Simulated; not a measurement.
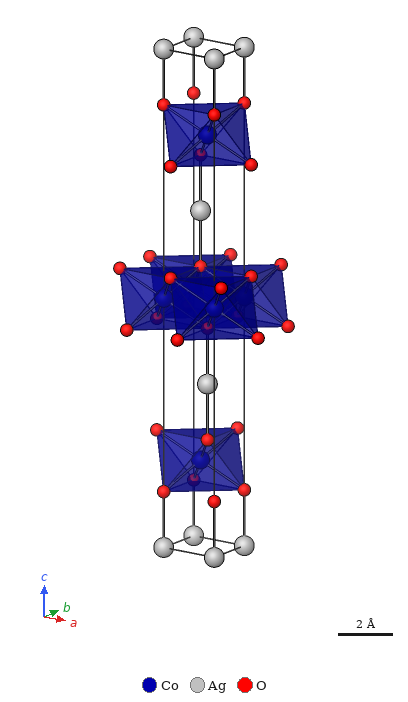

The structure as given in the input (polyhedral view of the cell 3 times as large as that of the calculation, set on its symmetry axes, seen slightly off an axis; polyhedra are completed across the faces of the cell).

## Single-point calculation of CoAgO₂

System: CoAgO₂ (R-3m, 4 atoms in the cell).
Method: DFT PBE+U, scalar-relativistic, plane waves, PAW, Ueff = 3.32 eV on Co d, no spin polarisation.

The structure derives from a Materials Project entry. Figures and captions count atoms from 1; the log counts them from 0 in places.

Input
```yaml
crystal:
  lattice:
    - [1.5147539189, 0.8745435828, 6.2531498564]
    - [-1.5147539189, 0.8745435828, 6.2531498564]
    - [0.0, -1.7490871656, 6.2531498564]
  atoms:
    - { symbol: Co, position: [0.5, 0.5, 0.5] }
    - { symbol: Ag, position: [0.0, 0.0, 0.0] }
    - { symbol: O, position: [0.887994, 0.887994, 0.887994] }
    - { symbol: O, position: [0.112006, 0.112006, 0.112006] }
basis:
  ecutwfc: 420
  fft_grid_basis: typed
kpoints:
  mp_grid: { grid: [12, 12, 12] }
hamiltonian:
  xc: pbe
  hubbard: { sites: [{ species: Co, l: d, u_eff: 3.32 }] }
scf:
  occupations: { method: gaussian, width: 0.05 }
  n_extra_bands: 6
output:
  forces: true
  stress: false
  eigenvalues: true
  bader: false
  write_density: false
  volumetric_format: npy
  band_densities:
    - { e_range: [-1.2, -0.59] }
    - { e_range: [0.58, 1.19] }
    - { e_range: [-7.05, -4.88] }
    - { e_range: [-4.88, -2.74] }
    - { e_range: [-7.06, -0.57] }
    - { e_range: [-18.98, -17.52] }
  dos:
    e_range: [-30, 8]
    de: 0.02
    method: { smearing: { sigma: 0.03, scheme: gaussian } }
    projected: { site_lists: { Ag: [Ag], Co: [Co], O: [O] } }
checkpoint:
  read: start.run
  write: ck
  compress: false
  write_wavefunctions: false
  write_every: 100000
```

Launch command:
```bash
dft run input.yaml --threads 1 --pin off --max-ram 2560MiB --backend cpu --events-out ev --progress --plain --runs-dir out
```

Output
```
Co: projections on atomic orbitals take those of the free atom [Ne] 3s2 3p6 3d7 4s2, of charge +0.00 (hamiltonian.pseudopotentials.projection_atoms); the dataset's partial waves leave at most 1.4e-6 of an orbital's norm unspanned inside its sphere
Ag: projections on atomic orbitals take those of the free atom [Ar 3d10] 4s2 4p6 4d10 5s1, of charge +0.00 (hamiltonian.pseudopotentials.projection_atoms); the dataset's partial waves leave at most 1.2e-5 of an orbital's norm unspanned inside its sphere
O: projections on atomic orbitals take those of the free atom [He] 2s2 2p4, of charge +0.00 (hamiltonian.pseudopotentials.projection_atoms); the dataset's partial waves leave at most 1.9e-8 of an orbital's norm unspanned inside its sphere
scf.n_extra_bands = 6 over 24 filled bands (N_el = 48.0): the run solves 30 bands
Engine: dft, aarch64-unknown-linux-gnu
Pseudopotentials: kind: paw
Pseudopotential: Co, paw, valence charge 17, recommended cutoff 420 eV (normal), Co.paw
Pseudopotential: Ag, paw, valence charge 19, recommended cutoff 420 eV (normal), Ag.paw
Pseudopotential: O, paw, valence charge 6, recommended cutoff 420 eV (normal), O.paw
Functional definition: PBE
  parameter kappa = 0.804
  parameter beta = 0.06672455060314922
  exchange = pbe_x(kappa = kappa, mu = beta*pi^2/3)
  correlation = pbe_c(beta = beta)
Crystal: 4 atoms, lattice volume = 49.702 Å³
Basis set: ecut = 420 eV, 939 PW (Γ), exchange–correlation on 90×90×90 points (8 copies of the dense FFT grid, shifted against one another)
Bands: 30, of which v1, the nominal top of the filled ones, is band 24 counted from 1 (23 counted from 0)
Symmetry: 12 space group operations
Space group: R-3m (ITA 166), of the structure as read, at distance tolerance 3.7e-5 Å
k-points: 189 of 1728
Non-local potential: Co, projectors of the file, l = 0: 3, l = 1: 2, l = 2: 3, l = 3: 1
Non-local potential: Ag, projectors of the file, l = 0: 3, l = 1: 2, l = 2: 2, l = 3: 1
Non-local potential: O, projectors of the file, l = 0: 2, l = 1: 2, l = 2: 1
PAW form: soft (Blöchl's): semilocal exchange-correlation on the pseudo side does not see the compensation charge
PAW one-centre angular grid: Co, 590 points (default); XC on 64 Gauss nodes
PAW one-centre angular grid: Ag, 590 points (default); XC on 64 Gauss nodes
PAW one-centre angular grid: O, 110 points (default); XC on 64 Gauss nodes
Initial density: read from a saved state, or passed on in memory by an earlier SCF of this step, an earlier step, the calling program or the single point that the run made first
Stability of the state it starts from, as read at its close in the unpolarized treatment: not read negative (Ritz values of 1 − χ₀K, real part plus size of imaginary part, from 0.94 to 0.98, by its mixing steps under the symmetry group of the SCF that read it)
Initial wavefunctions: pseudopotential atomic-orbital guess
Functional: x = pbe(κ = 0.804, μ = 0.2195149727645171), c = pbe(β = 0.06672455060314922)
iter 1 solved again at ethr=6.08e-8 eV; its pass at ethr=3.10e-3 eV (dr2=2.92e-5 eV) is discarded
SCF iter   1: F=—  HF=-13847.677441 eV  |F-HF|=—  |Δ(HF+E_count)|=         —  Δρ=8.71e-6  dr2=2.47e-8  ethr=6.08e-8  ⟨swp⟩=3.1  Hψ=35226  notcnv=0
preconditioner: auto → none  [insulator: Δε(μ)=1.192 eV  Ē_g=10.981 eV  σ=0.050 eV  W_gap=1.00  n_scr=16 (ndim 8)  ℏωp=29.8 eV  f_vac=0.035  D(μ)=0.00/eV (n_scr^D=0)  ε∞_Penn≈8.4]
SCF iter   2: F=—  HF=-13847.677441 eV  |F-HF|=—  |Δ(HF+E_count)|=  3.95e-10  Δρ=2.09e-5  dr2=1.80e-7  ethr=5.15e-11  ⟨swp⟩=6.5  Hψ=23421  notcnv=0
SCF iter   3: F=-13847.677441 eV  HF=-13847.677441 eV  |F-HF|=9.93e-9  |Δ(HF+E_count)|=   1.68e-8  Δρ=5.95e-6  dr2=1.50e-8  ethr=5.15e-11  ⟨swp⟩=2.0  Hψ=19334  notcnv=0
SCF 1 converged in 3 iterations: F = -13847.677441 eV  dr2 = 1.50e-8
  greatest PAW one-centre occupation: 1.000 electrons in one spin orbital (limit 2), on the Ag atom at site 1 (counted from 0), in its partial waves of l = 0
SCF converged after 3 iterations
Free energy (F): -13847.677441 eV
Harris-Foulkes:  -13847.677441 eV  (|F-HF|=9.93e-9)
Internal energy: -13847.677441 eV  (E = F + TS)
E sigma→0 (E₀):  -13847.677441 eV
Fermi energy:    10.982731 eV
--- Per-component energies (eV) ---
  E_band       = -689.321366
  E_kinetic    = 1316.221489
  E_local      = -6784.400364  (includes V_loc(G=0)·N_el)
  E_nonlocal   = 631.188529
  E_hartree    = 2870.215540
  E_xc         = -486.155200
  E_vxc        = -621.273717  (∫ρ·V_xc dr)
  E_hubbard    = 1.571310  (on-site DFT+U / exact-exchange correction)
  E_vhub       = -9.042555  (the Hubbard potential's part of the band-sum identity)
  E_paw        = -5728.734867  (= ΣΔE_a)
  E_vpaw       = -962.444493  (= ΣTr[D̂ρ^β])
  E_aug_tail   = 0.005336  (compensation charges beyond the density's cutoff)
  E_ewald      = -5667.589215
  E_smearing   = -0.000000  (= −TS)
  E_closure    = -0.000000  (closes the sum)
  Σ components = -13847.677441   (vs F -13847.677441, Δ=0.00e0)
--- Forces (eV/Å), atoms counted from 1 ---
  atom   1  Co     0.00000000    -0.00000000     0.00000000
  atom   2  Ag     0.00000000     0.00000000     0.00000000
  atom   3  O      0.00000000     0.00000000    -1.38831237
  atom   4  O      0.00000000    -0.00000000     1.38831237
  max |Σ_I F_I| component: 2.22e-16 eV/Å
--- Band table (eV; the first three rows and the last of 189) ---
  k-point 0: bands = ["-83.9980", "-80.1874", "-47.2985", "-47.2985", "-47.1479", "-43.7079", "-43.6237", "-43.6237", "-7.9660", "-6.6397", "3.9560", "6.0584", "6.4087", "6.4087", "7.2825", "7.2825", "8.0731", "8.0731", "8.1770", "8.8238", "8.8238", "8.9775", "9.2021", "9.2021", "12.5447", "13.0641", "13.0641", "17.2194", "18.8645", "22.6739"]
  k-point 1: bands = ["-83.9978", "-80.1871", "-47.3005", "-47.2990", "-47.1476", "-43.7074", "-43.6283", "-43.6249", "-7.9089", "-6.6317", "4.0303", "6.1791", "6.2228", "6.4484", "7.2410", "7.3571", "7.9597", "8.0755", "8.3366", "8.5706", "8.5860", "8.9835", "9.2275", "9.3956", "12.6748", "12.9246", "13.0340", "17.4855", "19.0523", "22.9109"]
  k-point 2: bands = ["-83.9974", "-80.1861", "-47.3060", "-47.3003", "-47.1468", "-43.7060", "-43.6411", "-43.6282", "-7.7472", "-6.6120", "4.2351", "5.8471", "6.4572", "6.5567", "7.1493", "7.5643", "7.5878", "8.0912", "8.1607", "8.1953", "8.6091", "9.0335", "9.2862", "9.5920", "12.5231", "12.9652", "13.0506", "18.1529", "19.5688", "23.5515"]
  k-point 188: bands = ["-83.9980", "-80.1874", "-47.2985", "-47.2985", "-47.1479", "-43.7080", "-43.6237", "-43.6237", "-7.8572", "-6.7986", "4.9683", "5.8906", "6.3852", "6.5878", "6.5878", "7.2847", "7.2847", "7.6070", "7.6070", "8.6797", "8.6797", "9.5396", "9.7492", "9.7492", "12.9375", "12.9375", "13.8611", "15.6738", "19.8756", "21.9045"]
Occupation matrices written to [file]
--- Band densities, each state counted as filled ---
  window                                       electrons  max residual (eV)  cut levels
  e_range: [-1.2, -0.59]                        1.298611             2.3e-6           0
  e_range: [0.58, 1.19]                         0.625000             7.6e-5           0
  e_range: [-7.05, -4.88]                       4.732639             2.4e-6           0
  e_range: [-4.88, -2.74]                      12.506944             2.3e-6           0
  e_range: [-7.06, -0.57]                      28.000000             2.4e-6           0
  e_range: [-18.98, -17.52]                     4.000000             2.3e-6           0
```

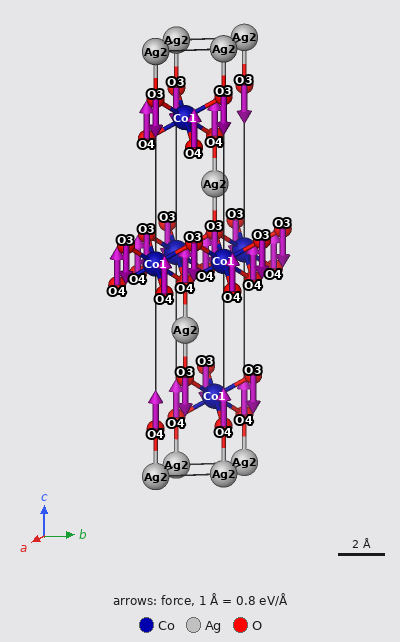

Forces on the atoms as pink arrows (ball-and-stick view of the cell 3 times as large as that of the calculation, set on its symmetry axes, seen slightly off an axis; bonded neighbours outside the cell are drawn too; atoms are numbered from 1 in the order of the input). The largest act on O3, O4 (1.39 eV/Å). The geometry is not a stationary point of this energy.

Results in brief

| quantity | value |
| --- | --- |
| outcome | converged |
| space group (tolerance 0.01 Å) | R-3m (166) |
| electrons treated | 48 |
| free energy | −13847.6774 eV |
| Fermi energy | 10.983 eV |
| gap on the k-point mesh | 1.19 eV |
| largest force (length of the vector) | 1.388 eV/Å |
| hardware | 1 thread of Arm Neoverse V1, 24 GiB of memory available, shared host |
| wall time | 18 s |
| peak memory | 0.69 GiB |
